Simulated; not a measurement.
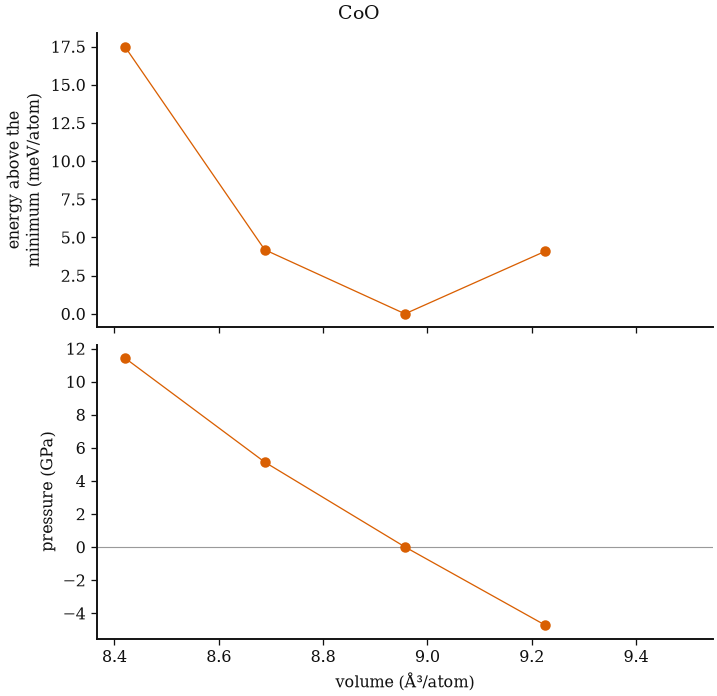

The figure shows the energy above the minimum and pressure against volume for CoO, space group R-3m (No. 166).

Cell as given: a = 2.832 Å, b = 2.832 Å, c = 2.832 Å, α = 65.32°, β = 65.32°, γ = 65.32°; 2 atoms.

Computed with an electronic-structure code: third-order Birch-Murnaghan fit to density functional energies at scaled volumes of the given relaxed cell, shape and atoms relaxed at each volume (as far as symmetry leaves them free); energies count from the fitted minimum; plane waves with PAW datasets, Γ-centred k mesh. Level: PBEsol, collinear spin. The state reached is ferromagnetic.

wave cutoff 420 eV; k mesh 18×18×18; occupations Gaussian; smearing width 0.1 eV.

The point at volume 9.494 Å³/atom is left out of the plot. What does the calculation give there?

```csv
volume (Å³/atom),energy above the minimum (meV/atom),pressure (GPa)
9.494,15.6,-8.87
```

Note: another magnetic order may lie lower.

Timing: 5 of the runs behind this (inputs of 2 atoms) needed 2 to 3.2 min of wall time each (median 2.5 min), on one thread of Arm Neoverse V1. The hosts were shared, and the program was a development build.
